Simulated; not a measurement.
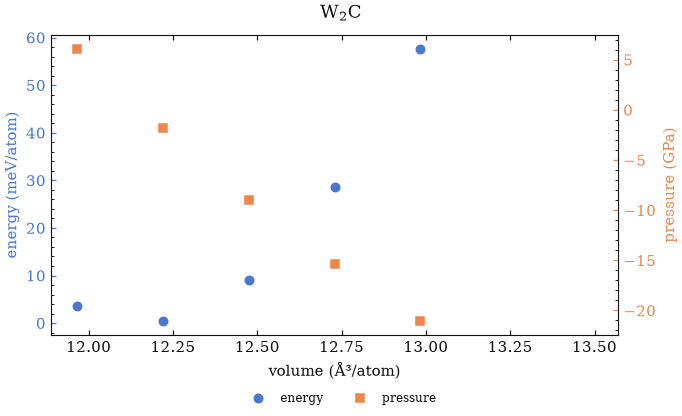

Plotted: energy and pressure against volume for W₂C, space group P-3m1 (No. 164).

Cell as given: a = 3.070 Å, b = 3.070 Å, c = 4.678 Å, α = 90.00°, β = 90.00°, γ = 120.00°; 3 atoms.

Computed with an electronic-structure code: all-electron LAPW DFT, no spin polarisation; energies at scaled volumes of the given cell, shape and fractions fixed, counted from the fit's minimum, third-order Birch-Murnaghan fit. Level: LDA.

| setting | value |
| --- | --- |
| k mesh | 10×10×6 |
| occupations | Fermi–Dirac |
| smearing width | 0.05 eV |
| potentials | all electron LAPW, scalar relativistic |
| program settings | basis error eV/atom 0.002 |

The points at volume 13.24 Å³/atom and 13.49 Å³/atom are left out of the plot. What values does the calculation give there?

| volume (Å³/atom) | energy (meV/atom) | pressure (GPa) |
| --- | --- | --- |
| 13.24 | 95 | −26.22 |
| 13.49 | 141 | −30.79 |

Note: the atomic fractions, and in a volume scan the shape, are frozen while scaling, which makes layered, chain and framework solids too stiff.

Cost: the LDA equation of state behind this (3 atoms in its input) took 2.9 min of wall time on 2 threads of AMD EPYC 7R13 (Zen 3). The host was shared, so the time is rough. The program was a development build.
